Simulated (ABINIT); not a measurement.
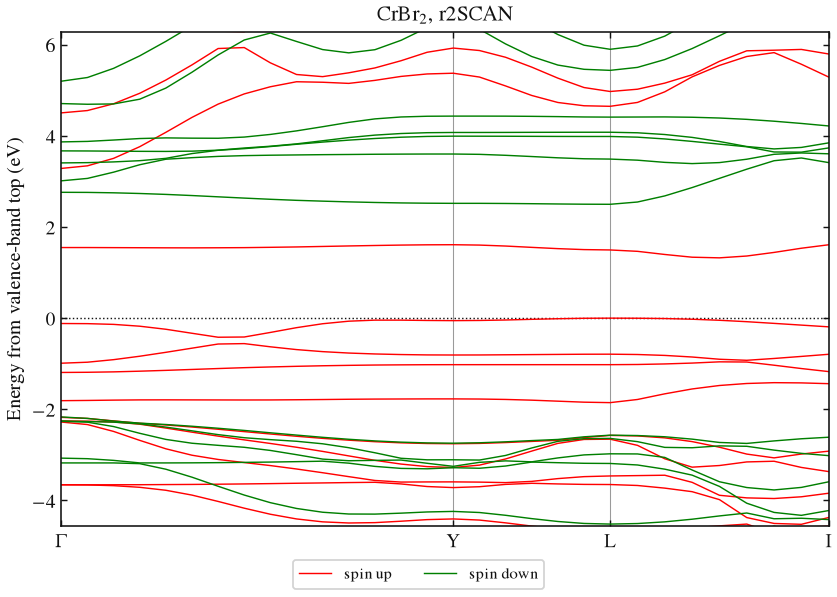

Band structure. Energies are counted from the top of the valence band.

The ABINIT input:

```
# Datasets: ground state, then fixed potential
ndtset 2

# Pseudopotentials
pp_dirpath "./"
pseudos "Br.GGA_PBE-JTH.xml, Cr.GGA_PBE-JTH.xml"

# Structure
acell 3*1.0
rprim
     7.0763988374    -3.4601924691     0.0000000000
     7.0763988374     3.4601924691     0.0000000000
    -1.3735417645     0.0000000000    12.2188670766
ntypat 2
znucl 35 24
natom 3
typat 1 1 2
xcart
     2.0955923145     0.0000000000     4.9579063463
     4.6668986855     0.0000000000     1.5080396537
     0.0000000000     0.0000000000     0.0000000000 Angstrom
chkprim 0
chksymtnons 0
tolsym 1.0e-6

# Plane-wave basis
ecut 28.0
pawecutdg 50.0

# Exchange and correlation
ixc -497498
usekden 1
pawxcdev 0

# Bands and occupations
occopt 3
tsmear 0.00183747

# Spin
nsppol 2
spinat
     0.0000000000     0.0000000000     0.0000000000
     0.0000000000     0.0000000000     0.0000000000
     0.0000000000     0.0000000000     3.0000000000

# SCF cycle
nstep 100

# Output
iomode 3
prtwf 0
prteig 0
prtebands 0
enunit 1
prtden1 1
prtkden1 1

# Dataset 1
kptopt1 1
ngkpt1 4 4 2
nshiftk1 1
shiftk1 0.0 0.0 0.0
nband1 19
tolvrs1 1.0e-7

# Dataset 2: bands along G-Y-L-I
iscf2 -2
getden2 1
getkden2 1
nband2 25
nbdbuf2 4
tolwfr2 1.0e-11
kptopt2 -3
ndivsm2 6
prteig2 1
prtvol2 -3
kptbounds2
     0.0000000000     0.0000000000     0.0000000000
     0.5000000000     0.5000000000    -1.0000000000
     0.5000000000     0.5000000000    -0.5000000000
     0.6972530148     0.3027469852    -0.5000000000
```

System: CrBr₂, space group C2/m (No. 12), 3 atoms in the primitive cell.

Method: r2SCAN, JTH PAW PBE v2.0, collinear spin, ferromagnetic start, no spin-orbit coupling, 4×4×2 k mesh, 762 eV cutoff, Fermi-Dirac smearing of 0.05 eV (ABINIT 10.8.3 (patched build)).

**What does the band structure say about the gap?**

The material is gapped. The gap along this path is 1.32 eV, from the valence-band top at L to the conduction-band bottom between L and I; the smallest direct gap within one spin, between L and I, is only slightly larger at 1.36 eV. The top filled level has spin up and the bottom empty one spin up. Points of the k mesh that the path doesn't sample narrow it to 1.12 eV.

The run ends ferromagnetic, with 4.00 μB a cell. The k mesh is coarse (spacing up to 0.49 Å⁻¹), so the values aren't converged. The PAW data sets were made with another functional. Spin-orbit coupling is left out, which matters for Br. The magnetic state is the one that this start led to; another may lie lower. LDA, GGA and most meta-GGA functionals understate gaps. The cell is a database's computed one. In reduced coordinates of the cell that was run, Y is (0.5, 0.5, −1), L is (0.5, 0.5, −0.5) and I is (0.697, 0.303, −0.5).

Timing: the r2SCAN band structure behind this (3 atoms in its input) needed 4.4 min on 4 MPI ranks of Arm Neoverse V2. The command was `mpirun --bind-to none -np 4 abinit run.abi > log 2>&1`. The host was shared with other jobs.
